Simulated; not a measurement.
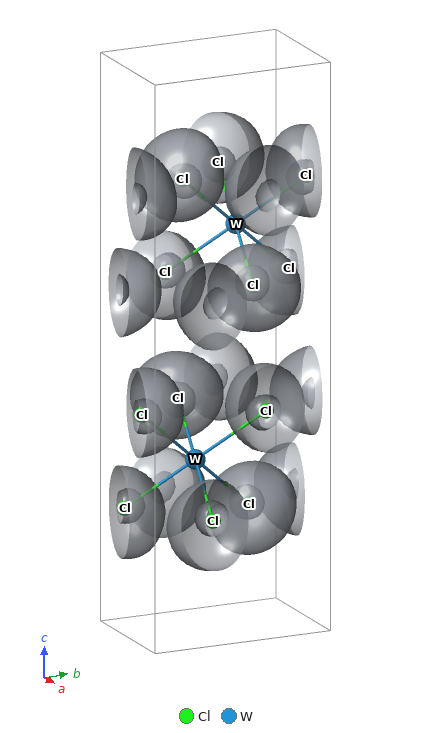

Figure. WCl6 (slab). Isosurface of the electron localisation function at 0.75 (grey), seen slightly off an axis. Core shells and regions of very low density are left out. Sticks mark near contacts.

Computed with an electronic-structure code, DFT PBE+D3(BJ), scalar-relativistic, plane waves, PAW.

**Identify the bonds, lone pairs and shells in this picture.**

The surface consists of twelve regions wrapped around Cl (the valence shell of each), counted in one cell of 14 atoms. Counts are for one cell; the picture repeats the cell along the surface. Along the contacts the grid gives the following. W–Cl (2.30 Å): the ELF peaks at about 0.80 in the valence shell of Cl, 0.7 Å from its nucleus, and is about 0.40 at the midpoint.

**Does the calculation make it a metal, or give it a gap?**

It is gapped, with a Kohn–Sham gap of 1.7 eV at the computed k-points (the band edges may lie off the mesh, which would make the gap smaller).

Run time: the PBE+D3(BJ) single point behind this (14 atoms in its input) took 24 s of wall time on 2 threads of Arm Neoverse V1, with a peak memory of 1.1 GiB. The host was shared, and the program was a development build.
